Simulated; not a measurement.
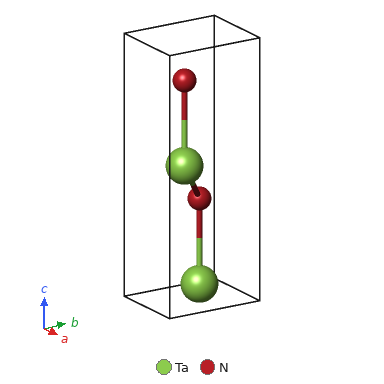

System: TaN, space group P6_3mc (No. 186). The picture shows the cell.

Starting cell:
```
CELL_PARAMETERS angstrom
3.15419 0.00000 0.00000
-1.57710 2.73161 0.00000
0.00000 0.00000 6.09970
ATOMIC_POSITIONS crystal
Ta 0.33333 0.66667 0.03011
Ta 0.66667 0.33333 0.53011
N 0.33333 0.66667 0.35489
N 0.66667 0.33333 0.85489
```

How it was computed, with an electronic-structure code: mode Grüneisen parameters, minus d ln(frequency) over d ln(volume), from cells at 0.98 and 1.02 times the rest volume with shape and atoms relaxed, modes matched by rank; plane waves with PAW datasets, Γ-centred k mesh. Level: PBE, no spin polarisation.

- wave cutoff: 420 eV
- k mesh: 18×18×8
- occupations: Fermi–Dirac
- smearing width: 0.15 eV
- phonon method: linear response
- q mesh: 1×1×1

Predict the mode Grüneisen parameters against frequency.

They run from −2.02 to 3.05; 2 of the 9 modes have negative values and soften under compression.

```tsv
at	frequency (cm⁻¹)	γ
(0 0 0)	84.8	-2.02
(0 0 0)	84.8	-2.02
(0 0 0)	169.2	3.05
(0 0 0)	352.1	2.18
(0 0 0)	352.1	2.18
(0 0 0)	468.2	1.72
(0 0 0)	468.2	1.72
(0 0 0)	558.4	2.21
(0 0 0)	636.5	1.88
```

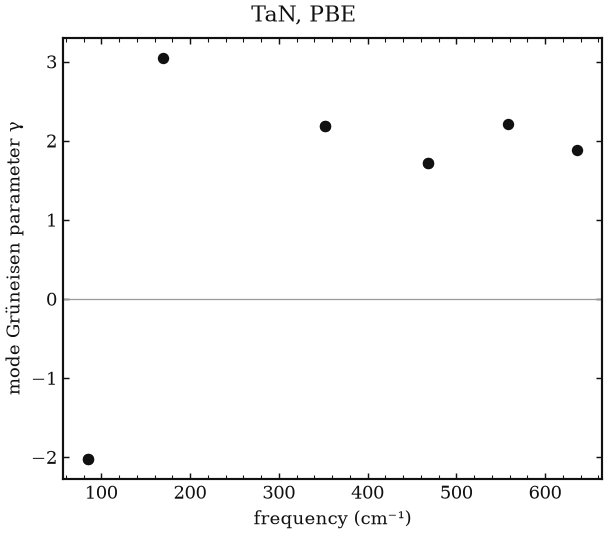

Caveats: metal sensitive to the k mesh.

Time and hardware: 6 timed runs behind this needed 2.5 to 12 min of wall time each (median 7.5 min), on one thread of AMD EPYC (Zen 3) or Intel Xeon Platinum 8375C (Ice Lake). The hosts were shared, so the times are rough. The program was a development build.
